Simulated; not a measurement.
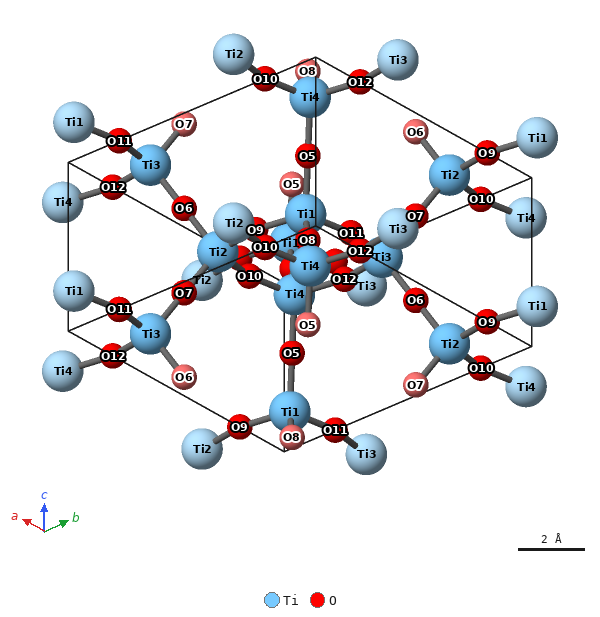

**Figure 1.** The structure as given in the input (ball-and-stick view of the cell 2 times as large as that of the calculation, set on its symmetry axes, seen at an oblique angle; neighbours outside the cell are drawn fainter; atoms are numbered from 1 in the order of the input). An atom can appear more than once, as a periodic image. Near neighbours in the periodic cell (some may lie outside the picture): Ti has 4 O at 1.81 Å; O has 2 Ti at 1.81 Å.

## From TiO$_{2}$ to SiO$_{2}$

System: TiO$_{2}$ (12 atoms in the cell).
Method of run A: DFT r2SCAN, scalar-relativistic, plane waves, PAW, no spin polarisation.
System of run B: SiO$_{2}$ (I4/mmm, 12 atoms in the cell).

On run A: The structure was made by swapping elements on the sites of another compound; it need not be a known phase. On run B: The structure derives from a Materials Project entry. It belongs to a series of runs on one base structure; here: band edges sought over the zone. Text and figures count atoms from 1; the logs count them from 0 in places.

**The input, run A**
```yaml
crystal:
  lattice:
    - [-5.0341262529, 5.0341262529, 2.9624119544]
    - [5.0341262529, -5.0341262529, 2.9624119544]
    - [5.0341262529, 5.0341262529, -2.9624119544]
  atoms:
    - { symbol: Ti, position: [0.1773277392, 0.1773277392, 0.3546554784] }
    - { symbol: Ti, position: [0.8226722608, 0.1773277392, 0.0] }
    - { symbol: Ti, position: [0.1773277392, 0.8226722608, 0.0] }
    - { symbol: Ti, position: [0.8226722608, 0.8226722608, 0.6453445216] }
    - { symbol: O, position: [0.5, 0.5, 0.5] }
    - { symbol: O, position: [0.0, 0.5, 0.0] }
    - { symbol: O, position: [0.5, 0.0, 0.0] }
    - { symbol: O, position: [0.0, 0.0, 0.5] }
    - { symbol: O, position: [0.0, 0.2055057073, 0.2055057073] }
    - { symbol: O, position: [0.7944942927, 0.0, 0.7944942927] }
    - { symbol: O, position: [0.2055057073, 0.0, 0.2055057073] }
    - { symbol: O, position: [0.0, 0.7944942927, 0.7944942927] }
basis:
  ecutwfc: 500
kpoints:
  mp_grid: { grid: [6, 6, 6] }
  band_path: { path: [VBM, CBM], npoints: 2 }
hamiltonian:
  xc: r2scan
scf:
  occupations: { method: gaussian, width: 0.02 }
output:
  forces: true
  stress: true
  eigenvalues: true
checkpoint:
  read: start.run
  write: ck
  compress: false
  write_wavefunctions: false
  write_every: 100000
```

Launched with:
```bash
dft run input.yaml --threads 2 --pin off --max-ram 5120MiB --backend cpu --events-out ev --progress --plain --runs-dir out
```

Hardware: 2 threads of Intel Xeon (Granite Rapids), 32 GiB of memory available, shared host.

**Output, shortened to warnings, some set-up lines, iterations and results (run A)**
```
Basis set: ecut = 500 eV, 7591 PW (Γ), exchange–correlation on 240×240×240 points (64 copies of the dense FFT grid, shifted against one another)
Symmetry: 16 space group operations
k-points: 30 of 216
Initial density: read from a saved state, or passed on in memory by an earlier SCF of this step, an earlier step, the calling program or the single point that the run made first
[...]
SCF iter   1: F=—  HF=-14583.663831 eV  |F-HF|=—  |Δ(HF+E_count)|=         —  Δρ=1.62e-7  dr2=6.80e-11  dr2_τ=1.73e-11  ethr=8.35e-9  ⟨swp⟩=4.4  Hψ=12915  notcnv=0
SCF iter   2: F=-14583.663831 eV  HF=-14583.663831 eV  |F-HF|=6.11e-10  |Δ(HF+E_count)|=   5.70e-9  Δρ=1.53e-7  dr2=7.93e-11  dr2_τ=1.21e-11  ethr=1.00e-12  ⟨swp⟩=7.2  …
SCF 1 converged in 2 iterations: F = -14583.663831 eV  dr2 = 7.93e-11
NSCF: frozen V_eff on 30 k-points
NSCF: frozen V_eff on 30 k-points
NSCF: frozen V_eff on 30 k-points
NSCF: frozen V_eff on 30 k-points
NSCF: frozen V_eff on 9 k-points
NSCF: frozen V_eff on 10 k-points
NSCF: frozen V_eff on 14 k-points
NSCF: frozen V_eff on 11 k-points
NSCF: frozen V_eff on 2 k-points
NSCF: frozen V_eff on 3 k-points
SCF converged after 2 iterations
Free energy (F): -14583.663831 eV
Harris-Foulkes:  -14583.663831 eV  (|F-HF|=6.11e-10)
Internal energy: -14583.663831 eV  (E = F + TS)
E sigma→0 (E₀):  -14583.663831 eV
Fermi energy:    0.682838 eV
--- Per-component energies (eV) ---
  E_band       = -1717.830807
  E_kinetic    = 2498.708857
  E_local      = -13560.644946  (includes V_loc(G=0)·N_el)
  E_nonlocal   = 389.233539
  E_hartree    = 5622.326139
  E_xc         = -958.303606
  E_vxc        = -1381.597426  (∫ρ·V_xc dr)
  E_paw        = -5499.521695  (= ΣΔE_a)
  E_vpaw       = -1003.744600  (= ΣTr[D̂ρ^β])
  E_aug_tail   = 0.008185  (compensation charges beyond the density's cutoff)
  E_vtau       = 95.552820  (kinetic-family band-sum trace: ∫τ·v_τ [+ j·A + Jᵃ·Aᵃ] dr)
  E_ewald      = -3074.200948
  E_core_change = -1.269356  (= ΣΔE_core)
  E_smearing   = -0.000000  (= −TS)
  E_closure    = -0.000000  (closes the sum)
  Σ components = -14583.663831   (vs F -14583.663831, Δ=0.00e0)
--- Forces (eV/Å), atoms counted from 1 ---
  atom   1  Ti    -0.00214895    -0.00214895    -0.00000000
  atom   2  Ti    -0.00214895     0.00214895    -0.00000000
  atom   3  Ti     0.00214895    -0.00214895     0.00000000
  atom   4  Ti     0.00214895     0.00214895     0.00000000
  atom   5  O     -0.00000000    -0.00000000    -0.00000000
  atom   6  O      0.00000000    -0.00000000     0.00000000
  atom   7  O      0.00000000    -0.00000000     0.00000000
  atom   8  O      0.00000000    -0.00000000    -0.00000000
  atom   9  O      0.00103438     0.00000000     0.00000000
  atom  10  O      0.00000000    -0.00103438     0.00000000
  atom  11  O     -0.00000000     0.00103438    -0.00000000
  atom  12  O     -0.00103438     0.00000000    -0.00000000
  max |Σ_I F_I| component: 6.51e-19 eV/Å
--- Stress (GPa, compression-positive) ---
        0.006222       0.000000      -0.000000
        0.000000       0.006222       0.000000
       -0.000000       0.000000       0.014677
  P = ⅓ Tr σ = 0.0090 GPa (0.090 kbar)
```

For run B the input was changed thus:
```diff
-    - [-5.0341262529, 5.0341262529, 2.9624119544]
-    - [5.0341262529, -5.0341262529, 2.9624119544]
-    - [5.0341262529, 5.0341262529, -2.9624119544]
+    - [-4.4693744152, 4.4693744152, 2.6157360999]
+    - [4.4693744152, -4.4693744152, 2.6157360999]
+    - [4.4693744152, 4.4693744152, -2.6157360999]
-    - { symbol: Ti, position: [0.1773277392, 0.1773277392, 0.3546554784] }
-    - { symbol: Ti, position: [0.8226722608, 0.1773277392, 0.0] }
-    - { symbol: Ti, position: [0.1773277392, 0.8226722608, 0.0] }
-    - { symbol: Ti, position: [0.8226722608, 0.8226722608, 0.6453445216] }
+    - { symbol: Si, position: [0.1769634091, 0.1769634091, 0.3539268181] }
+    - { symbol: Si, position: [0.8230365909, 0.1769634091, 0.0] }
+    - { symbol: Si, position: [0.1769634091, 0.8230365909, 0.0] }
+    - { symbol: Si, position: [0.8230365909, 0.8230365909, 0.6460731819] }
-    - { symbol: O, position: [0.0, 0.2055057073, 0.2055057073] }
-    - { symbol: O, position: [0.7944942927, 0.0, 0.7944942927] }
-    - { symbol: O, position: [0.2055057073, 0.0, 0.2055057073] }
-    - { symbol: O, position: [0.0, 0.7944942927, 0.7944942927] }
+    - { symbol: O, position: [0.0, 0.208840375, 0.208840375] }
+    - { symbol: O, position: [0.791159625, 0.0, 0.791159625] }
+    - { symbol: O, position: [0.208840375, 0.0, 0.208840375] }
+    - { symbol: O, position: [0.0, 0.791159625, 0.791159625] }
```

How does run B compare with run A?

The total energies belong to different systems, so their difference says nothing on which is more stable or more accurate. The gap on the mesh goes from 3.81 to 6.08 eV. The volume per atom goes from 25.02 to 17.42 Å³. The plane waves at Γ go from 7591 to 5317. On the same kind of shared host run B took about 0.53 times as long.

**Output, shortened to warnings, some set-up lines, iterations and results (run B)**
```
Basis set: ecut = 500 eV, 5317 PW (Γ), exchange–correlation on 200×200×200 points (64 copies of the dense FFT grid, shifted against one another)
Symmetry: 16 space group operations
k-points: 30 of 216
Initial density: read from a saved state, or passed on in memory by an earlier SCF of this step, an earlier step, the calling program or the single point that the run made first
[...]
SCF iter   1: F=—  HF=-7120.119585 eV  |F-HF|=—  |Δ(HF+E_count)|=         —  Δρ=1.06e-6  dr2=1.27e-9  dr2_τ=2.69e-10  ethr=2.16e-7  ⟨swp⟩=4.3  Hψ=10929  notcnv=0
SCF iter   2: F=—  HF=-7120.119756 eV  |F-HF|=—  |Δ(HF+E_count)|=   1.71e-4  Δρ=9.28e-7  dr2=1.10e-9  dr2_τ=3.64e-10  ethr=1.99e-12  ⟨swp⟩=9.4  Hψ=6456  notcnv=0
SCF iter   3: F=-7120.119756 eV  HF=-7120.119756 eV  |F-HF|=4.55e-12  |Δ(HF+E_count)|=  2.10e-10  Δρ=4.62e-7  dr2=2.64e-10  dr2_τ=5.74e-11  ethr=1.71e-12  ⟨swp⟩=1.0  Hψ=3548  …
SCF 1 converged in 3 iterations: F = -7120.119756 eV  dr2 = 2.64e-10
NSCF: frozen V_eff on 30 k-points
NSCF: frozen V_eff on 30 k-points
NSCF: frozen V_eff on 30 k-points
NSCF: frozen V_eff on 5 k-points
NSCF: frozen V_eff on 6 k-points
NSCF: frozen V_eff on 6 k-points
NSCF: frozen V_eff on 6 k-points
NSCF: frozen V_eff on 3 k-points
NSCF: frozen V_eff on 3 k-points
SCF converged after 3 iterations
Free energy (F): -7120.119756 eV
Harris-Foulkes:  -7120.119756 eV  (|F-HF|=4.55e-12)
Internal energy: -7120.119756 eV  (E = F + TS)
E sigma→0 (E₀):  -7120.119756 eV
Fermi energy:    2.582035 eV
--- Per-component energies (eV) ---
  E_band       = -498.415379
  E_kinetic    = 1622.320243
  E_local      = -5500.069615  (includes V_loc(G=0)·N_el)
  E_nonlocal   = 471.986997
  E_hartree    = 2109.314904
  E_xc         = -799.357377
  E_vxc        = -1058.501848  (∫ρ·V_xc dr)
  E_paw        = -3368.845605  (= ΣΔE_a)
  E_vpaw       = -319.799951  (= ΣTr[D̂ρ^β])
  E_aug_tail   = 0.008524  (compensation charges beyond the density's cutoff)
  E_vtau       = 67.011502  (kinetic-family band-sum trace: ∫τ·v_τ [+ j·A + Jᵃ·Aᵃ] dr)
  E_ewald      = -1654.916569
  E_core_change = -0.561259  (= ΣΔE_core)
  E_smearing   = -0.000000  (= −TS)
  E_closure    = -0.000000  (closes the sum)
  Σ components = -7120.119756   (vs F -7120.119756, Δ=0.00e0)
--- Forces (eV/Å), atoms counted from 1 ---
  atom   1  Si     0.00004389     0.00004389    -0.00000000
  atom   2  Si     0.00004389    -0.00004389     0.00000000
  atom   3  Si    -0.00004389     0.00004389    -0.00000000
  atom   4  Si    -0.00004389    -0.00004389     0.00000000
  atom   5  O      0.00000000     0.00000000    -0.00000000
  atom   6  O      0.00000000    -0.00000000     0.00000000
  atom   7  O      0.00000000    -0.00000000    -0.00000000
  atom   8  O      0.00000000     0.00000000     0.00000000
  atom   9  O     -0.00010516     0.00000000     0.00000000
  atom  10  O      0.00000000     0.00010516     0.00000000
  atom  11  O     -0.00000000    -0.00010516    -0.00000000
  atom  12  O      0.00010516     0.00000000     0.00000000
  max |Σ_I F_I| component: 8.94e-19 eV/Å
--- Stress (GPa, compression-positive) ---
       -0.002611       0.000000       0.000000
        0.000000      -0.002611      -0.000000
        0.000000      -0.000000      -0.003665
  P = ⅓ Tr σ = -0.0030 GPa (-0.030 kbar)
```

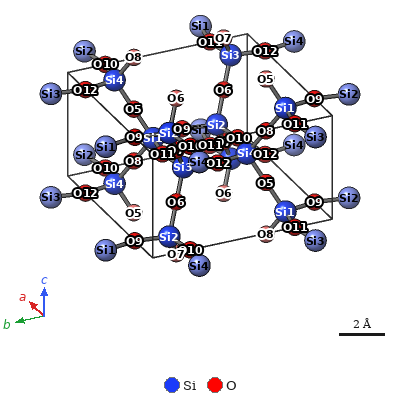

**Figure 2.** The input structure of run B (ball-and-stick view of the cell 2 times as large as that of the calculation, set on its symmetry axes, seen at an oblique angle; neighbours outside the cell are drawn fainter; atoms are numbered from 1 in the order of the input). An atom can appear more than once, as a periodic image.

**The two runs side by side**

```tsv
quantity	run A	run B
outcome	converged	converged
free energy per atom (eV)	−1215.3053	−593.3433
gap on the mesh (eV)	3.81	6.08
pressure (GPa)	0.01	0.00
volume per atom (Å³)	25.02	17.42
largest force (eV/Å)	0.003	0.000
irreducible k-points	30	30
plane waves at Γ	7591	5317
wall time (shared host)	40 s	21 s
```
